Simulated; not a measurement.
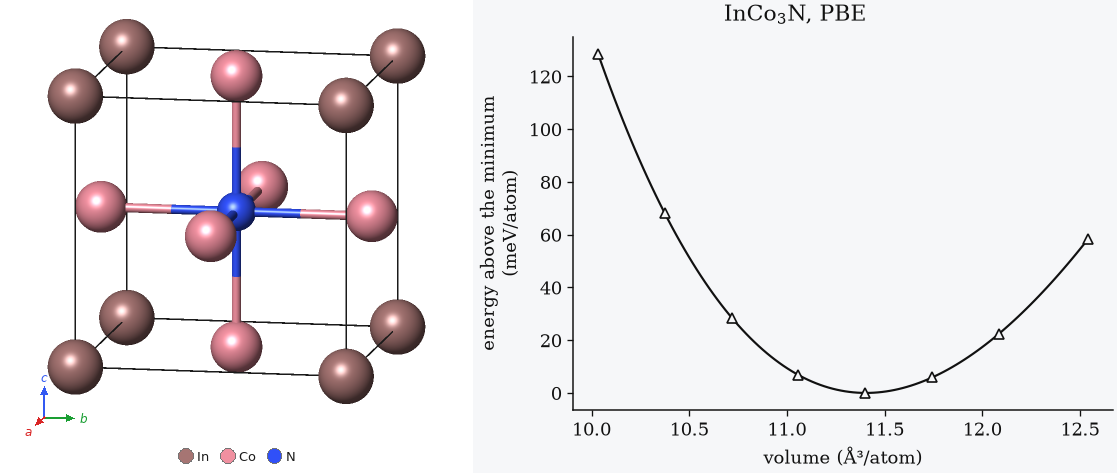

Plotted: energy above the minimum against volume for InCo₃N, space group Pm-3m (No. 221). The conventional cell is drawn beside the plot.

Structure:
```yaml
crystal:
  lattice:
    - [3.84863, 0.00000, 0.00000]
    - [0.00000, 3.84863, 0.00000]
    - [0.00000, 0.00000, 3.84863]
  atoms:
    - { symbol: In, position: [0.00000, 0.00000, 0.00000] }
    - { symbol: Co, position: [0.50000, 0.50000, 0.00000] }
    - { symbol: Co, position: [0.50000, 0.00000, 0.50000] }
    - { symbol: Co, position: [0.00000, 0.50000, 0.50000] }
    - { symbol: N, position: [0.50000, 0.50000, 0.50000] }
```

Calculation: third-order Birch-Murnaghan fit to density functional energies at scaled volumes of the given relaxed cell, shape and atoms relaxed at each volume (as far as symmetry leaves them free); energies count from the fitted minimum; plane waves with PAW datasets, Γ-centred k mesh. Level: PBE, collinear spin. The state reached is ferromagnetic.

wave cutoff 420 eV; k mesh 10×10×10; occupations Gaussian; smearing width 0.1 eV.

From this curve and the settings, what does the calculation give for the pressure and largest moment at the same points?

The pressure falls from 33.77 GPa at volume 10.033 Å³/atom to −15.01 GPa at 12.541 Å³/atom, and changes sign near 11.40 Å³/atom. The largest moment rises from 0.72 μB at volume 10.033 Å³/atom to 1.01 μB at 12.541 Å³/atom.

```
volume (Å³/atom)  pressure (GPa)  largest moment (μB)
          10.033           33.77                 0.72
          10.375           23.12                 0.79
          10.717           14.10                 0.84
          11.059            6.46                 0.88
          11.401            0.00                 0.92
          11.743           -5.42                 0.95
          12.085          -10.00                 0.98
          12.541          -15.01                 1.01
```

Keep in mind: another magnetic order may lie lower.

Wall time of the runs with 5 atoms in the input, where recorded: PBE single point (7 runs), 25 to 33 s each on one thread (processor not recorded); PBE cell relaxation, 80 s on one thread of Intel Xeon 6975P-C (Granite Rapids). Launch command of the longest: `dft run input.yaml --threads 1 --pin off --max-ram 2560MiB --backend cpu --events-out ev --progress --plain --runs-dir out`. Each time covers all that its run computed. Some hosts were shared, and the program was a development build.
